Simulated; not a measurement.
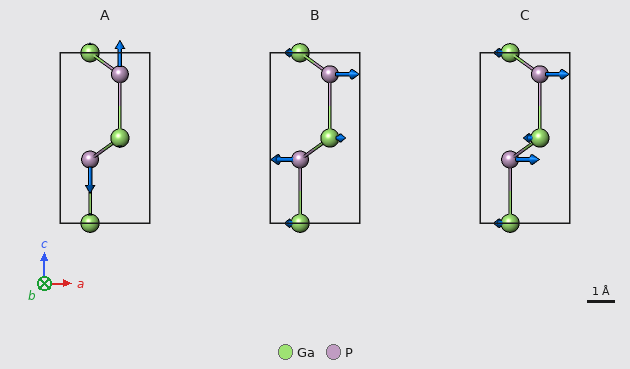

Modes of a crystal of GaP, space group P6₃mc (No. 186), at the zone centre (one member of each degenerate set). The blue arrows give the relative displacements of the atoms. A ball-and-stick model of the cell of the calculation, seen along the b axis.

Theory: DFT PBEsol, scalar-relativistic, plane waves, PAW.

Frequencies are those without the non-analytic (LO–TO) term.

> Which are infrared-active and which Raman-active?

A is B₁, silent by symmetry (neither infrared- nor Raman-active) (366 cm⁻¹). B is E₂, Raman-active by symmetry (349 cm⁻¹). C is E₁, infrared- and Raman-active by symmetry (358 cm⁻¹).

Cost: the PBEsol phonon run behind this took 11 min of wall time on one thread of AMD EPYC 9R45 (Zen 5), with a peak memory of 2.2 GiB. The host was shared with other jobs. The program was a development build.
